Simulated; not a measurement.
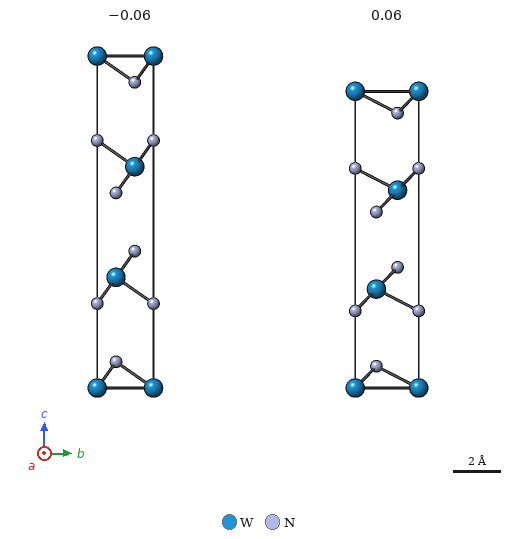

A crystal of WN2 (set up in R-3m), under biaxial strain in the a–b plane (c and atoms relaxed), with energies (extrapolated to zero smearing) counted from the relaxed crystal, which is the row at zero. The picture shows the first and the last member. Style: ball-and-stick. Shown: the cell of the calculation, along the a axis.

Computed with an electronic-structure code: DFT PBEsol+D3(BJ), scalar-relativistic, plane waves, PAW. Set-up: plane-wave cutoff 420 eV; k-point mesh 12 × 12 × 4; occupations gaussian; smearing width 0.1 eV; no spin polarisation; force threshold 0.008 eV/Å.

```
strain  energy (meV/atom)  a (Å)   c (Å)
 −0.06             180.41  2.804  14.326
 −0.04              76.28  2.864  14.179
 −0.02              18.07  2.923  14.003
   0.0               0.00  2.983  13.801
  0.02                  ?      ?       ?
  0.04              62.30  3.102  13.232
  0.06             132.41  3.162  12.805
```

Q: Estimate the missing row from the others, and compare with the calculation.

A: A parabola through three neighbouring rows (0.0, 0.04, 0.06) gives, with Lagrange weights, (0.3333)(0.00) + (1.0000)(62.30) + (−0.3333)(132.41) = 18.17 meV/atom. The calculation gives 16.48 meV/atom (a = 3.043 Å, c = 13.541 Å). The estimate is 1.69 meV/atom too high. From the first member to the last: W–W 2.804 → 3.162 Å, N–W 1.975 → 2.054 Å.

The whole series:

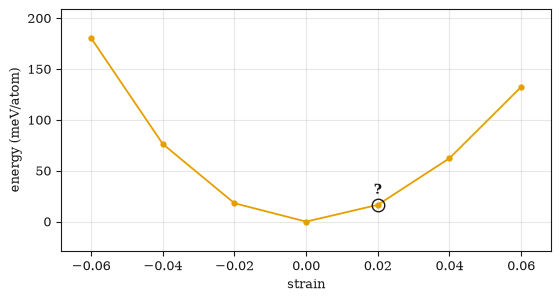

Wall times with 9 atoms in the input, where recorded: PBEsol+D3(BJ) single point, 26 s; PBEsol+D3(BJ) cell relaxation (6 runs), 1.8 to 3.7 min each. They ran on one thread of Arm Neoverse V1. Launch command: `dft run input.yaml --threads 1 --pin off --max-ram 2560MiB --backend cpu --events-out ev --progress --plain --runs-dir out`. This isn't a like-for-like benchmark. The hosts were shared, and the program was a development build.
